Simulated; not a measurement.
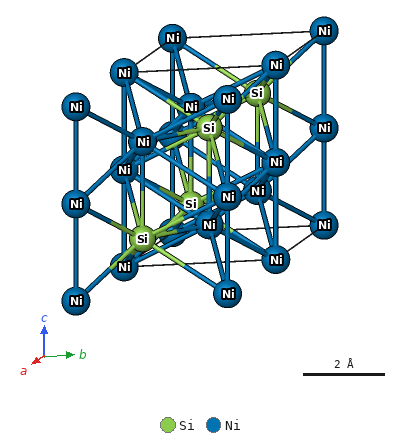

Figure 1. The input geometry (ball-and-stick view of the cell of the calculation, repeated 2 × 1 × 1, seen slightly off an axis). Near neighbours in the crystal (not all of them lie inside the picture): Si has 11 Ni at 2.21 to 2.54 Å; Ni has 8 Ni at 2.47 to 2.54 Å and 6 Si at 2.54 Å; Ni has 6 Ni at 2.54 Å and 5 Si at 2.21 to 2.47 Å.

# Geometry relaxation, with input and output: Ni₂Si (part 1 of 2)

- system: Ni₂Si (6 atoms in the cell)
- method: DFT r2SCAN, scalar-relativistic, plane waves, PAW, no spin polarisation

The structure derives from an entry of the Crystallography Open Database. It belongs to a series of runs on one base structure; here: structure reported for this formula (P6_3/mmc, No. 194).

### The input
```yaml
crystal:
  lattice:
    - [3.8359985066, 0.0, 0.0]
    - [-1.9179992533, 3.3220721556, 0.0]
    - [0.0, 0.0, 4.948]
  atoms:
    - { symbol: Si, position: [0.3333333333, 0.6666666667, 0.75] }
    - { symbol: Si, position: [0.6666666667, 0.3333333333, 0.25] }
    - { symbol: Ni, position: [0.0, 0.0, 0.0] }
    - { symbol: Ni, position: [0.0, 0.0, 0.5] }
    - { symbol: Ni, position: [0.3333333333, 0.6666666667, 0.25] }
    - { symbol: Ni, position: [0.6666666667, 0.3333333333, 0.75] }
basis:
  ecutwfc: 500
kpoints:
  mp_grid: { grid: [12, 12, 8] }
hamiltonian:
  xc: r2scan
scf:
  occupations: { method: gaussian, width: 0.1 }
output:
  forces: true
  stress: true
  eigenvalues: true
relax:
  adjacent_minimum: "off"
  f_tol: 0.01
  max_steps: 80
  cell: { stress_tol: 0.05 }
```

Machine: 1 thread of Arm Neoverse V2, 24 GiB of memory available, shared host.

Launched with:
```bash
dft run input.yaml --threads 1 --pin off --max-ram 3072MiB --backend cpu --events-out ev --progress --plain --runs-dir out
```

### Output
```
Engine: dft, aarch64-unknown-linux-gnu
Pseudopotentials: kind: paw
Pseudopotential: Si, paw, valence charge 4, recommended cutoff 500 eV (meta_gga), Si.paw
Pseudopotential: Ni, paw, valence charge 18, recommended cutoff 500 eV (meta_gga), Ni.paw
Functional definition: r2SCAN
  parameter k0 = 0.174
  parameter k1 = 0.065
  parameter a1 = 4.9479
  exchange = r2scan_x(k0 = k0, k1 = k1, a1 = a1)
  correlation = r2scan_c
Crystal: 6 atoms, lattice volume = 63.055 Å³
Basis set: ecut = 500 eV, 1585 PW (Γ), exchange–correlation on 120×120×160 points (64 copies of the dense FFT grid, shifted against one another)
Bands: 48, of which v1, the nominal top of the filled ones, is band 40 counted from 1 (39 counted from 0)
Symmetry: 24 space group operations
Space group: P63/mmc (ITA 194), of the structure as read, at distance tolerance 4.0e-5 Å
k-points: 95 of 1152
Non-local potential: Si, projectors of the file, l = 0: 2, l = 1: 2, l = 2: 2
Non-local potential: Ni, projectors of the file, l = 0: 3, l = 1: 2, l = 2: 3, l = 3: 1
PAW form: soft (Blöchl's): semilocal exchange-correlation on the pseudo side does not see the compensation charge
PAW frozen core: Si, regenerated for the run's functional (the file was generated under x = pbe(κ = 0.804, μ = 0.2195149727645171), c = pbe(β = 0.06672455060314922))
PAW frozen core: Ni, regenerated for the run's functional (the file was generated under x = pbe(κ = 0.804, μ = 0.2195149727645171), c = pbe(β = 0.06672455060314922))
PAW one-centre angular grid: Si, 302 points (default); XC on 160 Gauss nodes
PAW one-centre angular grid: Ni, 590 points (default); XC on 160 Gauss nodes
Initial density: superposition of atomic densities (neutral atoms: chi_scale 0, normalization atom), corrected by the library's trained network
Initial wavefunctions: pseudopotential atomic-orbital guess
Functional: x = r2scan, c = r2scan; τ floored in thin density (d = 2e-4 eV/Å³)
SCF iter   1: F=—  HF=-24661.946281 eV  |F-HF|=—  |Δ(HF+E_count)|=         —  Δρ=3.06e-2  dr2=4.73e-1  dr2_τ=2.19e-1  ethr=1.77e-3  ⟨swp⟩=5.5  Hψ=17069  notcnv=0  defer=6
preconditioner: auto → Kerker (q_TF=auto, 2.839 Å⁻¹)  [metal: Δε(μ)=0.005 eV  Ē_g=7.951 eV  σ=0.100 eV  W_gap=0.03  n_scr=22 (ndim 8)  ℏωp=32.4 eV  f_vac=0.000  D(μ)=3.08/eV (n_scr^D=22)]
SCF iter   2: F=—  HF=-24662.195307 eV  |F-HF|=—  |Δ(HF+E_count)|=   2.49e-1  Δρ=2.43e-2  dr2=2.47e-1  dr2_τ=3.38e-3  ethr=5.92e-4  ⟨swp⟩=3.0  Hψ=8820  notcnv=0  defer=218
SCF iter   3: F=—  HF=-24662.179562 eV  |F-HF|=—  |Δ(HF+E_count)|=   1.57e-2  Δρ=2.09e-2  dr2=2.11e-1  dr2_τ=7.22e-4  ethr=3.09e-4  ⟨swp⟩=2.5  Hψ=6626  notcnv=0  defer=218
SCF iter   4: F=—  HF=-24662.165013 eV  |F-HF|=—  |Δ(HF+E_count)|=   1.45e-2  Δρ=8.43e-3  dr2=3.84e-2  dr2_τ=2.22e-4  ethr=2.64e-4  ⟨swp⟩=2.0  Hψ=5511  notcnv=0  defer=218
SCF iter   5: F=—  HF=-24662.159566 eV  |F-HF|=—  |Δ(HF+E_count)|=   5.45e-3  Δρ=1.70e-3  dr2=1.43e-3  dr2_τ=3.41e-5  ethr=4.80e-5  ⟨swp⟩=2.2  Hψ=6898  notcnv=0  defer=218
SCF iter   6: F=—  HF=-24662.159920 eV  |F-HF|=—  |Δ(HF+E_count)|=   3.54e-4  Δρ=1.26e-3  dr2=5.72e-4  dr2_τ=4.89e-6  ethr=1.79e-6  ⟨swp⟩=2.0  Hψ=7743  notcnv=0  defer=218
SCF iter   7: F=—  HF=-24662.159913 eV  |F-HF|=—  |Δ(HF+E_count)|=   6.80e-6  Δρ=4.00e-4  dr2=8.20e-5  dr2_τ=5.13e-7  ethr=7.15e-7  ⟨swp⟩=2.0  Hψ=6673  notcnv=0  defer=218
SCF iter   8: F=—  HF=-24662.159903 eV  |F-HF|=—  |Δ(HF+E_count)|=   1.04e-5  Δρ=8.01e-5  dr2=3.69e-6  dr2_τ=2.14e-8  ethr=1.03e-7  ⟨swp⟩=2.7  Hψ=6632  notcnv=0  defer=218
SCF iter   9: F=—  HF=-24662.159902 eV  |F-HF|=—  |Δ(HF+E_count)|=   3.23e-7  Δρ=3.69e-5  dr2=6.90e-7  dr2_τ=1.87e-9  ethr=4.62e-9  ⟨swp⟩=1.5  Hψ=4732  notcnv=0  defer=218
SCF iter  10: F=-24662.159902 eV  HF=-24662.159902 eV  |F-HF|=8.35e-8  |Δ(HF+E_count)|=   7.01e-8  Δρ=1.46e-5  dr2=9.96e-8  dr2_τ=4.06e-10  ethr=1.25e-10  ⟨swp⟩=9.0  Hψ=24668  notcnv=0
SCF 1 converged in 10 iterations: F = -24662.159902 eV  dr2 = 9.96e-8
  greatest PAW one-centre occupation: 1.001 electrons in one spin orbital (limit 2), on the Ni atom at site 3 (counted from 0), in its partial waves of l = 1
relax step   1: F+E_penalty+E_count = -24662.15990219 eV  Δ(F+E_penalty+E_count) = +0.000e0 eV  max|allowed force component| = 1.581e-16 eV/Å  Δτ_max = 0.0000 Å  P = +3.495 GPa  Ω = 63.055 Å³  (10 SCF iters, dr2 threshold 1.00e-7 eV, accepted)
Crystal: 6 atoms, lattice volume = 63.511 Å³
Initial density: handed on by an earlier stage of this run
Initial wavefunctions: those handed on with the density
iter 1 solved again at ethr=2.39e-6 eV; its pass at ethr=3.10e-3 eV (dr2=1.91e-3 eV) is discarded
SCF iter   1: F=—  HF=-24662.167461 eV  |F-HF|=—  |Δ(HF+E_count)|=         —  Δρ=1.79e-3  dr2=1.18e-3  dr2_τ=2.79e-3  ethr=2.39e-6  ⟨swp⟩=2.0  Hψ=19050  notcnv=0
preconditioner: auto → Kerker (q_TF=auto, 2.835 Å⁻¹)  [metal: Δε(μ)=0.016 eV  Ē_g=7.790 eV  σ=0.100 eV  W_gap=0.09  n_scr=22 (ndim 8)  ℏωp=32.3 eV  f_vac=0.001  D(μ)=3.34/eV (n_scr^D=22)]
SCF iter   2: F=—  HF=-24662.171229 eV  |F-HF|=—  |Δ(HF+E_count)|=   3.77e-3  Δρ=2.28e-3  dr2=2.16e-3  dr2_τ=1.45e-5  ethr=1.48e-6  ⟨swp⟩=2.0  Hψ=8320  notcnv=0
SCF iter   3: F=—  HF=-24662.171019 eV  |F-HF|=—  |Δ(HF+E_count)|=   2.10e-4  Δρ=6.34e-4  dr2=1.66e-4  dr2_τ=2.15e-6  ethr=1.48e-6  ⟨swp⟩=2.0  Hψ=5870  notcnv=0
SCF iter   4: F=—  HF=-24662.171009 eV  |F-HF|=—  |Δ(HF+E_count)|=   9.07e-6  Δρ=4.88e-4  dr2=9.38e-5  dr2_τ=1.14e-6  ethr=2.07e-7  ⟨swp⟩=2.0  Hψ=6219  notcnv=0
SCF iter   5: F=—  HF=-24662.171005 eV  |F-HF|=—  |Δ(HF+E_count)|=   4.02e-6  Δρ=1.54e-4  dr2=1.11e-5  dr2_τ=1.81e-7  ethr=1.17e-7  ⟨swp⟩=1.8  Hψ=6247  notcnv=0
SCF iter   6: F=—  HF=-24662.171004 eV  |F-HF|=—  |Δ(HF+E_count)|=   1.58e-6  Δρ=9.69e-5  dr2=4.47e-6  dr2_τ=2.04e-8  ethr=1.39e-8  ⟨swp⟩=2.0  Hψ=7001  notcnv=0
SCF iter   7: F=-24662.171003 eV  HF=-24662.171003 eV  |F-HF|=5.53e-9  |Δ(HF+E_count)|=   5.06e-7  Δρ=1.27e-5  dr2=7.61e-8  dr2_τ=2.30e-9  ethr=7.50e-10  ⟨swp⟩=4.0  Hψ=20162  notcnv=0
SCF 2 converged in 7 iterations: F = -24662.171003 eV  dr2 = 7.61e-8
  greatest PAW one-centre occupation: 1.001 electrons in one spin orbital (limit 2), on the Ni atom at site 5 (counted from 0), in its partial waves of l = 1
relax step   2: F+E_penalty+E_count = -24662.17100336 eV  Δ(F+E_penalty+E_count) = -1.110e-2 eV  max|allowed force component| = 1.442e-16 eV/Å  Δτ_max = 0.0000 Å  P = +1.609 GPa  Ω = 63.511 Å³  energy of the carried Pulay correction = -3.666e-4 eV  (7 SCF iters, dr2 threshold 6.00e-7 eV, accepted)
Crystal: 6 atoms, lattice volume = 63.903 Å³
Basis set: ecut = 500 eV, 1595 PW (Γ), exchange–correlation on 120×120×160 points (64 copies of the dense FFT grid, shifted against one another)
iter 1 solved again at ethr=1.56e-6 eV; its pass at ethr=3.10e-3 eV (dr2=1.25e-3 eV) is discarded
SCF iter   1: F=—  HF=-24662.171876 eV  |F-HF|=—  |Δ(HF+E_count)|=         —  Δρ=1.85e-3  dr2=1.24e-3  dr2_τ=3.03e-3  ethr=1.56e-6  ⟨swp⟩=2.3  Hψ=22825  notcnv=0
preconditioner: auto → Kerker (q_TF=auto, 2.832 Å⁻¹)  [metal: Δε(μ)=0.009 eV  Ē_g=7.745 eV  σ=0.100 eV  W_gap=0.05  n_scr=22 (ndim 8)  ℏωp=32.2 eV  f_vac=0.001  D(μ)=3.35/eV (n_scr^D=22)]
SCF iter   2: F=—  HF=-24662.175492 eV  |F-HF|=—  |Δ(HF+E_count)|=   3.62e-3  Δρ=2.13e-3  dr2=1.84e-3  dr2_τ=1.49e-5  ethr=1.55e-6  ⟨swp⟩=2.0  Hψ=8358  notcnv=0
SCF iter   3: F=—  HF=-24662.175334 eV  |F-HF|=—  |Δ(HF+E_count)|=   1.58e-4  Δρ=9.74e-4  dr2=4.43e-4  dr2_τ=3.97e-6  ethr=1.55e-6  ⟨swp⟩=2.0  Hψ=5989  notcnv=0
SCF iter   4: F=—  HF=-24662.175319 eV  |F-HF|=—  |Δ(HF+E_count)|=   1.53e-5  Δρ=6.25e-4  dr2=1.50e-4  dr2_τ=1.74e-6  ethr=5.54e-7  ⟨swp⟩=2.2  Hψ=5782  notcnv=0
SCF iter   5: F=—  HF=-24662.175309 eV  |F-HF|=—  |Δ(HF+E_count)|=   9.80e-6  Δρ=2.61e-4  dr2=2.77e-5  dr2_τ=4.13e-7  ethr=1.88e-7  ⟨swp⟩=1.0  Hψ=4560  notcnv=0
SCF iter   6: F=—  HF=-24662.175306 eV  |F-HF|=—  |Δ(HF+E_count)|=   2.79e-6  Δρ=8.93e-5  dr2=4.00e-6  dr2_τ=3.52e-8  ethr=3.46e-8  ⟨swp⟩=1.4  Hψ=5452  notcnv=0
SCF iter   7: F=—  HF=-24662.175306 eV  |F-HF|=—  |Δ(HF+E_count)|=   2.67e-7  Δρ=5.84e-5  dr2=1.57e-6  dr2_τ=5.52e-9  ethr=5.00e-9  ⟨swp⟩=2.3  Hψ=7711  notcnv=0
SCF iter   8: F=-24662.175306 eV  HF=-24662.175306 eV  |F-HF|=8.27e-8  |Δ(HF+E_count)|=   7.80e-8  Δρ=1.86e-5  dr2=1.21e-7  dr2_τ=5.66e-10  ethr=7.50e-10  ⟨swp⟩=3.6  Hψ=17382  notcnv=0
SCF 3 converged in 8 iterations: F = -24662.175306 eV  dr2 = 1.21e-7
relax step   3: F+E_penalty+E_count = -24662.17530591 eV  Δ(F+E_penalty+E_count) = -4.303e-3 eV  max|allowed force component| = 9.406e-17 eV/Å  Δτ_max = 0.0000 Å  P = -0.027 GPa  Ω = 63.903 Å³  energy of the carried Pulay correction = -6.832e-4 eV  (8 SCF iters, dr2 threshold 6.00e-7 eV, accepted)
Crystal: 6 atoms, lattice volume = 63.898 Å³
iter 1 solved again at ethr=7.86e-9 eV; its pass at ethr=3.10e-3 eV (dr2=6.28e-6 eV) is discarded
SCF iter   1: F=—  HF=-24662.175328 eV  |F-HF|=—  |Δ(HF+E_count)|=         —  Δρ=1.37e-4  dr2=6.26e-6  dr2_τ=2.14e-5  ethr=7.86e-9  ⟨swp⟩=3.1  Hψ=22278  notcnv=0
preconditioner: auto → Kerker (q_TF=auto, 2.832 Å⁻¹)  [metal: Δε(μ)=0.011 eV  Ē_g=7.746 eV  σ=0.100 eV  W_gap=0.06  n_scr=22 (ndim 8)  ℏωp=32.2 eV  f_vac=0.001  D(μ)=3.35/eV (n_scr^D=22)]
SCF iter   2: F=—  HF=-24662.175348 eV  |F-HF|=—  |Δ(HF+E_count)|=   1.97e-5  Δρ=7.24e-5  dr2=1.66e-6  dr2_τ=6.40e-8  ethr=7.82e-9  ⟨swp⟩=2.0  Hψ=8359  notcnv=0
SCF iter   3: F=—  HF=-24662.175349 eV  |F-HF|=—  |Δ(HF+E_count)|=   8.09e-7  Δρ=1.44e-4  dr2=1.00e-5  dr2_τ=3.63e-8  ethr=2.07e-9  ⟨swp⟩=2.0  Hψ=7724  notcnv=0  recentre
SCF iter   4: F=—  HF=-24662.175348 eV  |F-HF|=—  |Δ(HF+E_count)|=   7.42e-7  Δρ=3.99e-5  dr2=6.80e-7  dr2_τ=6.08e-9  ethr=2.07e-9  ⟨swp⟩=2.0  Hψ=6585  notcnv=0
SCF iter   5: F=-24662.175348 eV  HF=-24662.175348 eV  |F-HF|=2.30e-8  |Δ(HF+E_count)|=   4.01e-8  Δρ=1.17e-5  dr2=6.17e-8  dr2_τ=7.94e-10  ethr=1.46e-10  ⟨swp⟩=4.1  Hψ=20160  notcnv=0
SCF 4 converged in 5 iterations: F = -24662.175348 eV  dr2 = 6.17e-8
relax step   4: F+E_penalty+E_count = -24662.17534789 eV  Δ(F+E_penalty+E_count) = -4.198e-5 eV  max|allowed force component| = 2.290e-16 eV/Å  Δτ_max = 0.0000 Å  P = -0.034 GPa  Ω = 63.898 Å³  energy of the carried Pulay correction = -6.802e-4 eV  (5 SCF iters, dr2 threshold 1.17e-7 eV, accepted)
Crystal: 6 atoms, lattice volume = 63.888 Å³
iter 1 solved again at ethr=1.62e-9 eV; its pass at ethr=3.10e-3 eV (dr2=1.29e-6 eV) is discarded
SCF iter   1: F=—  HF=-24662.175356 eV  |F-HF|=—  |Δ(HF+E_count)|=         —  Δρ=4.72e-5  dr2=8.10e-7  dr2_τ=1.92e-6  ethr=1.62e-9  ⟨swp⟩=2.2  Hψ=18613  notcnv=0
preconditioner: auto → Kerker (q_TF=auto, 2.833 Å⁻¹)  [metal: Δε(μ)=0.011 eV  Ē_g=7.747 eV  σ=0.100 eV  W_gap=0.06  n_scr=22 (ndim 8)  ℏωp=32.2 eV  f_vac=0.001  D(μ)=3.35/eV (n_scr^D=22)]
SCF iter   2: F=—  HF=-24662.175358 eV  |F-HF|=—  |Δ(HF+E_count)|=   2.40e-6  Δρ=4.26e-5  dr2=8.06e-7  dr2_τ=8.13e-9  ethr=1.01e-9  ⟨swp⟩=2.0  Hψ=8349  notcnv=0
SCF iter   3: F=—  HF=-24662.175358 eV  |F-HF|=—  |Δ(HF+E_count)|=   6.87e-8  Δρ=2.72e-5  dr2=3.14e-7  dr2_τ=2.71e-9  ethr=1.01e-9  ⟨swp⟩=2.0  Hψ=5933  notcnv=0
SCF iter   4: F=—  HF=-24662.175358 eV  |F-HF|=—  |Δ(HF+E_count)|=  1.02e-10  Δρ=2.02e-5  dr2=1.89e-7  dr2_τ=1.20e-9  ethr=3.92e-10  ⟨swp⟩=2.1  Hψ=6030  notcnv=0
SCF iter   5: F=—  HF=-24662.175358 eV  |F-HF|=—  |Δ(HF+E_count)|=   1.68e-8  Δρ=8.21e-6  dr2=3.19e-8  dr2_τ=2.23e-10  ethr=2.37e-10  ⟨swp⟩=1.0  Hψ=4560  notcnv=0
SCF iter   6: F=-24662.175358 eV  HF=-24662.175358 eV  |F-HF|=1.90e-9  |Δ(HF+E_count)|=   3.09e-9  Δρ=2.38e-6  dr2=2.83e-9  dr2_τ=2.33e-11  ethr=1.17e-11  ⟨swp⟩=3.9  Hψ=19471  notcnv=0
SCF 5 converged in 6 iterations: F = -24662.175358 eV  dr2 = 2.83e-9
relax step   5: F+E_penalty+E_count = -24662.17535806 eV  Δ(F+E_penalty+E_count) = -1.017e-5 eV  max|allowed force component| = 1.858e-16 eV/Å  Δτ_max = 0.0000 Å  P = +0.001 GPa  Ω = 63.888 Å³  energy of the carried Pulay correction = -6.720e-4 eV  (6 SCF iters, dr2 threshold 9.34e-9 eV, accepted)
Basis set: ecut = 500 eV, 1595 PW (Γ), exchange–correlation on 120×120×144 points (64 copies of the dense FFT grid, shifted against one another)
Initial wavefunctions: pseudopotential atomic-orbital guess (no wavefunctions were taken with the density)
iter 1 solved again at ethr=1.82e-7 eV; its pass at ethr=3.10e-3 eV (dr2=1.45e-4 eV) is discarded
SCF iter   1: F=—  HF=-24662.176039 eV  |F-HF|=—  |Δ(HF+E_count)|=         —  Δρ=1.48e-4  dr2=4.73e-7  dr2_τ=6.14e-7  ethr=1.82e-7  ⟨swp⟩=3.7  Hψ=28792  notcnv=0
SCF iter   2: F=—  HF=-24662.176072 eV  |F-HF|=—  |Δ(HF+E_count)|=   3.29e-5  Δρ=1.07e-4  dr2=2.40e-6  dr2_τ=5.79e-7  ethr=5.91e-10  ⟨swp⟩=2.5  Hψ=8672  notcnv=0
SCF iter   3: F=—  HF=-24662.176082 eV  |F-HF|=—  |Δ(HF+E_count)|=   1.03e-5  Δρ=5.61e-5  dr2=8.50e-7  dr2_τ=7.48e-8  ethr=5.91e-10  ⟨swp⟩=2.0  Hψ=8379  notcnv=0
SCF iter   4: F=—  HF=-24662.176083 eV  |F-HF|=—  |Δ(HF+E_count)|=   8.74e-7  Δρ=2.52e-5  dr2=2.78e-7  dr2_τ=1.33e-9  ethr=5.91e-10  ⟨swp⟩=2.0  Hψ=7409  notcnv=0
SCF iter   5: F=—  HF=-24662.176083 eV  |F-HF|=—  |Δ(HF+E_count)|=   1.52e-8  Δρ=6.67e-6  dr2=1.43e-8  dr2_τ=2.30e-10  ethr=3.48e-10  ⟨swp⟩=1.3  Hψ=4645  notcnv=0
SCF iter   6: F=—  HF=-24662.176083 eV  |F-HF|=—  |Δ(HF+E_count)|=   3.00e-9  Δρ=4.39e-6  dr2=3.90e-9  dr2_τ=9.98e-10  ethr=1.78e-11  ⟨swp⟩=2.0  Hψ=8361  notcnv=0
SCF iter   7: F=—  HF=-24662.176083 eV  |F-HF|=—  |Δ(HF+E_count)|=   1.90e-8  Δρ=1.20e-6  dr2=5.45e-10  dr2_τ=1.83e-11  ethr=4.87e-12  ⟨swp⟩=2.0  Hψ=6529  notcnv=0
SCF iter   8: F=-24662.176083 eV  HF=-24662.176083 eV  |F-HF|=0.00e0  |Δ(HF+E_count)|=  1.96e-10  Δρ=1.26e-7  dr2=7.39e-12  dr2_τ=5.02e-13  ethr=1.00e-12  ⟨swp⟩=4.0  Hψ=20612  notcnv=0
SCF 6 converged in 8 iterations: F = -24662.176083 eV  dr2 = 7.39e-12
relax step   6: F+E_penalty+E_count = -24662.17608333 eV  Δ(F+E_penalty+E_count) = -7.253e-4 eV  max|allowed force component| = 2.012e-16 eV/Å  Δτ_max = 0.0000 Å  P = +0.013 GPa  Ω = 63.888 Å³  stress off target by 1.66e-2 GPa  SCF on the basis re-selected at this cell (its energy is not comparable with the rows above)  (8 SCF iters)
```

Timing: the r2SCAN cell relaxation behind this (6 atoms in its input) took 4.3 min of wall time on one thread of Arm Neoverse V2. The machine was shared, and the program was a development build.
